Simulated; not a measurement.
Take the following structure.

```yaml
crystal:
  lattice:
    - [2.88053, -2.88053, 0.00000]
    - [2.88053, 0.00000, -2.88053]
    - [9.22517, 9.22517, 9.22517]
  atoms:
    - { symbol: Ge, position: [0.66667, 0.66667, 0.52602] }
    - { symbol: Ge, position: [0.00000, 0.00000, 0.31786] }
    - { symbol: Ge, position: [0.33333, 0.33333, 0.73419] }
    - { symbol: Ge, position: [0.66667, 0.66667, 0.68214] }
    - { symbol: Ge, position: [0.00000, 0.00000, 0.47398] }
    - { symbol: Ge, position: [0.33333, 0.33333, 0.26581] }
```

> Summarise the structure in words.

The element is germanium. The cell holds six atoms. Ge takes three kinds of site: two a cell with four Ge in a tetrahedral arrangement at 2.49 Å; two a cell with four Ge in a tetrahedral arrangement at 2.49 Å; two a cell with three Ge in a trigonal pyramidal arrangement at 2.49 Å. The contacts within bonding distance build Ge layers parallel to (001).

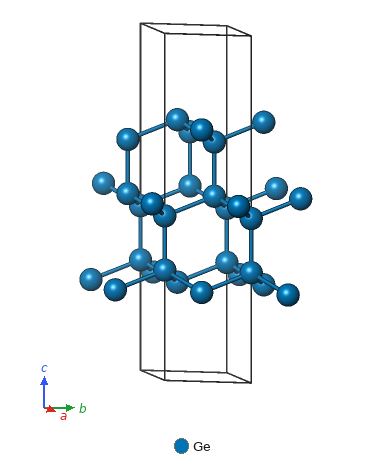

Drawn in the ball-and-stick manner and seen slightly off an axis. Thin lines show the simulation cell, with boundary atoms drawn in all their periodic places. Outside the box, the atoms bonded to those within are drawn. Colours: germanium blue.

Its origin is a measured structure from the Crystallography Open Database. The crystal was then opened or pressed together across a cut. It went into a calculation with the program.

Timing: the PBE single point behind this (6 atoms in its input) took 99 s of wall time on 2 threads of Intel Xeon at 2.5 GHz (Skylake/Cascade Lake), with a peak memory of 1.5 GiB. The command was `dft run input.yaml --threads 2 --pin off --max-ram 5120MiB --backend cpu --events-out ev --progress --plain --runs-dir out`. The host was shared with other jobs. The program was a development build.
